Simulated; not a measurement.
Consider TeRh.

```cif
data_structure
_symmetry_space_group_name_H-M 'P 1'
_symmetry_Int_Tables_number 1
_cell_length_a 4.0621
_cell_length_b 4.0621
_cell_length_c 5.6961
_cell_angle_alpha 90.000
_cell_angle_beta 90.000
_cell_angle_gamma 120.000
_cell_volume 81.40
loop_
_atom_site_label
_atom_site_type_symbol
_atom_site_fract_x
_atom_site_fract_y
_atom_site_fract_z
_atom_site_occupancy
Te1 Te 0.33333 0.66667 0.25000 1
Te2 Te 0.66667 0.33333 0.75000 1
Rh1 Rh 0.00000 0.00000 0.00000 1
Rh2 Rh 0.00000 0.00000 0.50000 1
```

Space group P6₃/mmc; computed pressure about −6 GPa in this cell; computed without spin polarisation.

All numbers below come from DFT PBEsol, scalar-relativistic, plane waves, PAW.

> What will maps of the valence pseudo-density and electron localisation function show?

Te–Rh (2.74 Å): the density is about 0.39 e/Å³ at the midpoint; the ELF is about 0.45 at the midpoint.
Bader's partition of the density gives Te +0.24 and Rh −0.24 e.

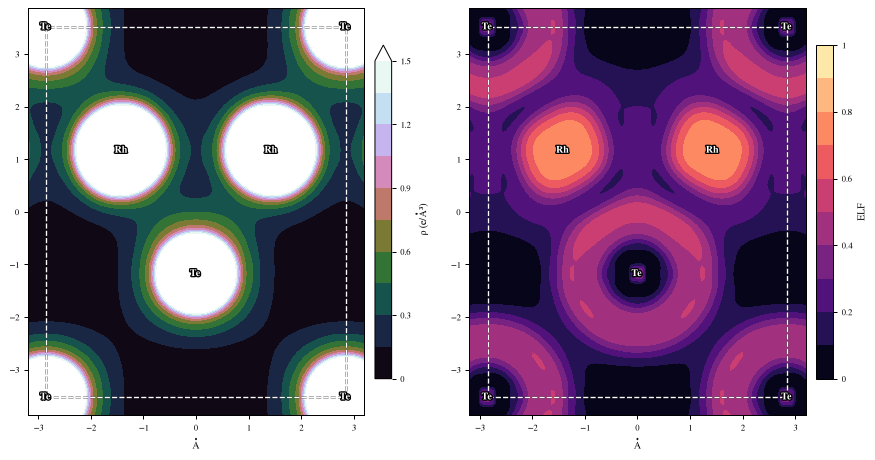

Computed valence pseudo-density and electron localisation function on the (110) plane of the conventional cell, in this order. 

In a PAW calculation such maps are meaningful between the atoms, not at the nuclei.

Run time: the PBEsol single point behind this (4 atoms in its input) needed 79 s of wall time on one thread of Arm Neoverse V2. Command: `dft run input.yaml --threads 1 --pin off --max-ram 2560MiB --backend cpu --events-out ev --progress --plain --runs-dir out`. The host was shared, so the time is rough. The program was a development build.
